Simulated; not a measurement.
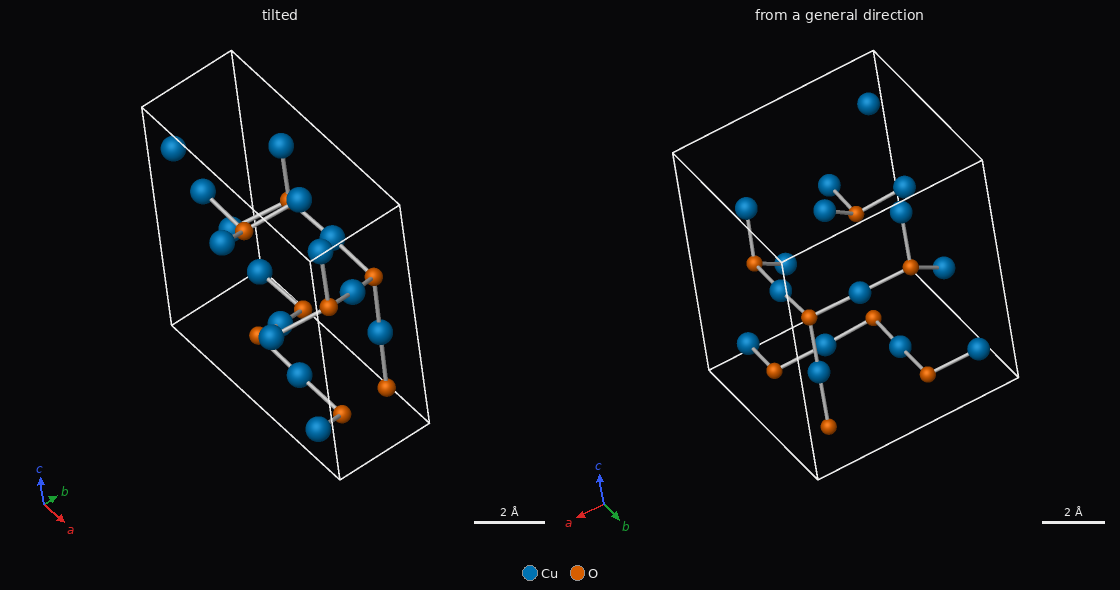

A ball-and-stick picture of a crystal structure, seen slightly off an axis and from a general direction. Lines trace the edges of the supercell. The host is Cu$_{2}$O, in a cell of 24 sites, and the cell is neutral.

Question: What imperfection does the supercell contain?

Answer: A copper vacancy. Around the empty site lie two O at about 1.8 Å.

Run with DFT PBE, scalar-relativistic, plane waves, PAW and these settings: a cutoff energy of 420 eV, a 3×3×3 grid in reciprocal space, Gaussian smearing of 0.02 eV, collinear spins.

Question: Does the defect leave unpaired spin?

Answer: No net moment in this solution; with an odd number of electrons that comes from partly filled bands.

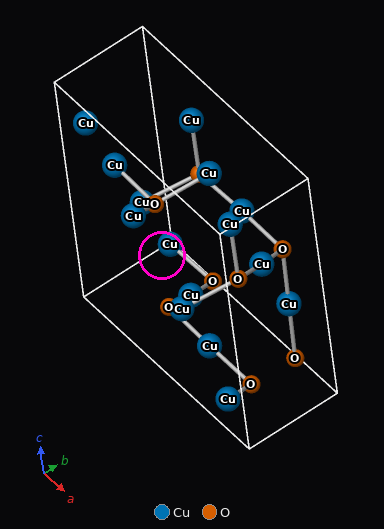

The same cell with a ring at the defect's site.

The atoms were relaxed in the host's cell with DFT PBE, scalar-relativistic, plane waves, PAW.

The PBE relaxation behind this (23 atoms in its input) took 4.4 min (wall time) on 4 threads of Intel Xeon at 2.7 GHz, with a peak memory of 2.3 GiB. The machine was shared with other jobs. The program was a development build.
